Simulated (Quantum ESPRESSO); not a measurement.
**Energy of HfO$_{2}$ along an even scaling of the cell**

System: HfO$_{2}$ (Fm-3m, 3 atoms in the cell).
Method: Kohn-Sham DFT of a periodic cell, PBE, SSSP 1.3 efficiency PBE, no spin polarisation (Quantum ESPRESSO 7.5).

The 7 runs differ only in the geometry, by an even scaling of the cell at fixed fractional positions. The structure derives from an entry of the Crystallography Open Database.

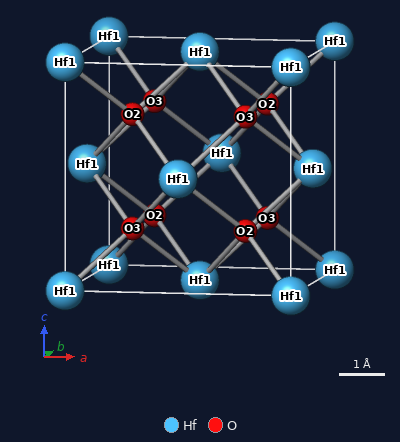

Figure 1. The structure of run 4 (ball-and-stick view of the cell 4 times as large as that of the calculation, set on its symmetry axes, seen slightly off an axis; atoms are numbered from 1 in the order of the input).

**Input of run 4**
```
&CONTROL
  calculation = 'scf'
  prefix = 'pwscf'
  outdir = './tmp'
  pseudo_dir = './pseudo'
  tprnfor = .true.
  tstress = .true.
  disk_io = 'nowf'
/
&SYSTEM
  ibrav = 0
  nat = 3
  ntyp = 2
  ecutwfc = 60
  ecutrho = 440
  nbnd = 19
  occupations = 'smearing'
  smearing = 'fd'
  degauss = 0.00367493
/
&ELECTRONS
  conv_thr = 6d-10
  electron_maxstep = 120
  mixing_beta = 0.5
/
ATOMIC_SPECIES
Hf   178.4900 Hf-sp.oncvpsp.upf
O     15.9990 O.pbe-n-kjpaw_psl.0.1.UPF
CELL_PARAMETERS angstrom
   0.0000000000    2.5575000000    2.5575000000
   2.5575000000    0.0000000000    2.5575000000
   2.5575000000    2.5575000000    0.0000000000
ATOMIC_POSITIONS crystal
Hf     0.0000000000    0.0000000000    0.0000000000
O      0.7500000000    0.7500000000    0.7500000000
O      0.2500000000    0.2500000000    0.2500000000
K_POINTS automatic
9 9 9 0 0 0
```

Command:
```bash
OMP_NUM_THREADS=1 pw.x -in pw.in > pw.out
```

Lattice vectors (Å) and fractional positions of run 4:
```
   0.000000    2.557500    2.557500
   2.557500    0.000000    2.557500
   2.557500    2.557500    0.000000
Hf  0.000000  0.000000  0.000000
O   0.750000  0.750000  0.750000
O   0.250000  0.250000  0.250000
```

Run 2 differs from it as follows:
```diff
-   0.0000000000    2.5575000000    2.5575000000
-   2.5575000000    0.0000000000    2.5575000000
-   2.5575000000    2.5575000000    0.0000000000
+   0.0000000000    2.5229349520    2.5229349520
+   2.5229349520    0.0000000000    2.5229349520
+   2.5229349520    2.5229349520    0.0000000000
```

**Results, with one run withheld**

| run | volume per atom (Å³) | free energy per atom, from the lowest run given (meV) | pressure (GPa) | gap on the mesh (eV) |
| --- | --- | --- | --- | --- |
| 1 | 10.483 | 17.62 | 11.83 | 4.02 |
| 2 | 10.706 | ? | ? | ? |
| 3 | 10.929 | 0.00 | 0.44 | 3.91 |
| 4 | 11.152 | 2.28 | −4.40 | 3.85 |
| 5 | 11.375 | 10.98 | −8.75 | 3.79 |
| 6 | 11.598 | 25.43 | −12.66 | 3.74 |
| 7 | 11.821 | 45.04 | −16.17 | 3.68 |

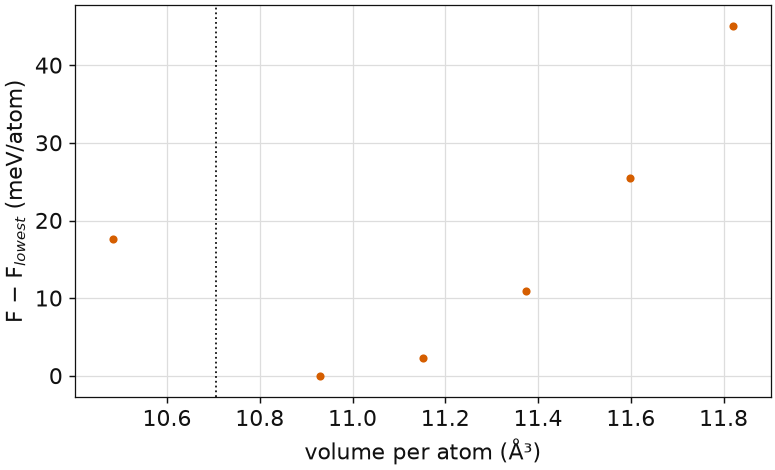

Figure 2. Free energy per atom of the runs given; the dotted line marks run 2.

Fit the runs given and predict run 2.

A cubic polynomial in V^(−2/3) (the Birch–Murnaghan form), fitted to the 6 runs given, misses them by at most 0.01 meV per atom. With x = V^(−2/3) − 0.19963 Å⁻², it reads F = 4.0053 − 2752.9 x + 4.6085e+05 x² + 3.3463e+05 x³ (meV per atom). At run 2 it gives 4.84 meV per atom, and the run itself gives 4.85. The slope of the fit gives a pressure −dF/dV of 6.23 GPa there, and the run prints 5.83 GPa. The two needn't agree exactly: the fit is approximate, and the printed stress carries an error of its own. The fit has its minimum at 10.965 Å³ per atom, where V d²F/dV² gives 247 GPa: the bulk modulus at this level, since symmetry fixes the shape and the positions. The gap on the mesh goes, without turning, from 4.02 eV in run 1 to 3.68 eV in run 7; run 2 has 3.97 eV. These are gaps of this functional on this mesh, which can miss the band edges; they aren't the measured gap.

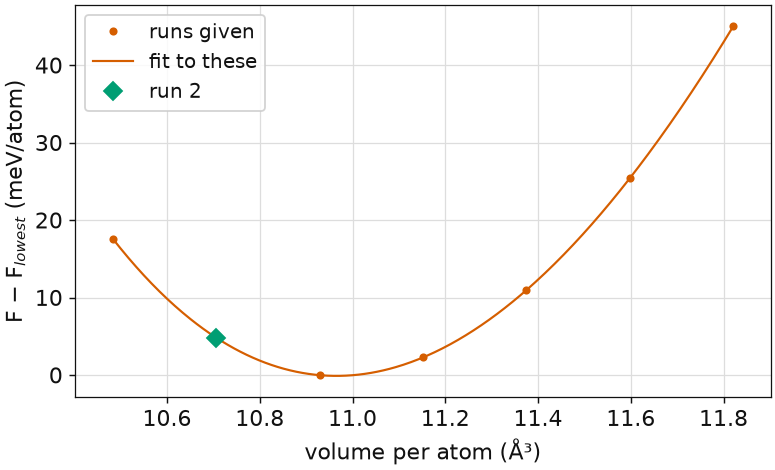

Figure 3. The fit and the withheld run.

**Some lines of the output (run 2)**
```
[...]
     number of k points=    35  Fermi-Dirac smearing, width (Ry)=  0.0037
     total energy              =    -196.24492067 Ry
     total energy              =    -196.55579698 Ry
     total energy              =    -196.62376024 Ry
     total energy              =    -196.62521265 Ry
     total energy              =    -196.62520033 Ry
     total energy              =    -196.62521504 Ry
     total energy              =    -196.62521493 Ry
     total energy              =    -196.62521505 Ry
     the Fermi energy is    14.7328 ev
!    total energy              =    -196.62521505 Ry
     The total energy is F=E-TS. E is the sum of the following terms:
     Computing stress (Cartesian axis) and pressure
          total   stress  (Ry/bohr**3)                   (kbar)     P=       58.26
```

Notes: Spin–orbit coupling is left out, which matters for Hf.

Cost: 7 timed runs behind this (PBE single point; inputs of 3 atoms) took 24 to 27 s of wall time each (median 27 s), on one thread of Arm Neoverse V1. The hosts were shared with other jobs.
